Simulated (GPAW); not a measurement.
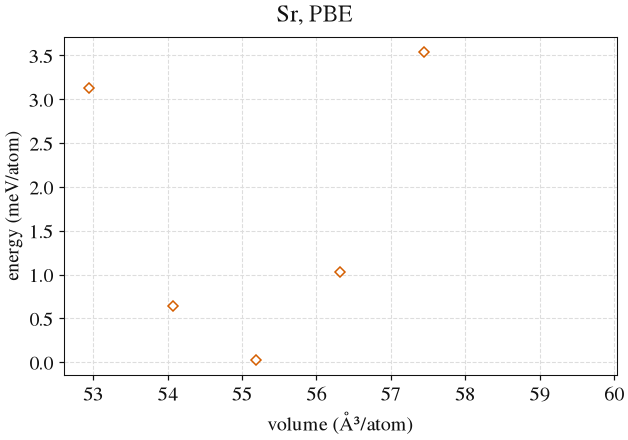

The picture above shows the energy against volume for Sr, space group Fm-3m (No. 225).

Cell as given: a = 4.303 Å, b = 4.303 Å, c = 4.303 Å, α = 60.00°, β = 60.00°, γ = 60.00°; 1 atom.

Method: PAW DFT in plane waves, on a grid or in atomic orbitals, no spin polarisation; energies at scaled volumes of the given cell, shape and fractions fixed, counted from the fit's minimum, third-order Birch-Murnaghan fit (GPAW 26.7.0). Level: PBE.

```json
{"setting": "k mesh", "value": "8×8×8"}
{"setting": "occupations", "value": "Fermi–Dirac"}
{"setting": "smearing width", "value": "0.05 eV"}
{"setting": "potentials", "value": "GPAW PAW data sets (gpaw data 1.2.1)"}
{"setting": "wave cutoff", "value": "600 eV"}
{"setting": "program settings", "value": "basis pw"}
```

The points at volume 58.57 Å³/atom and 59.70 Å³/atom are left out of the plot. What values does the calculation give there?

```json
{"volume (Å³/atom)": "58.57", "energy (meV/atom)": "7.45"}
{"volume (Å³/atom)": "59.70", "energy (meV/atom)": "12.63"}
```

Time and hardware: the PBE equation of state behind this needed 72 s (wall time) on one thread of Arm Neoverse V1. The host was shared with other jobs.
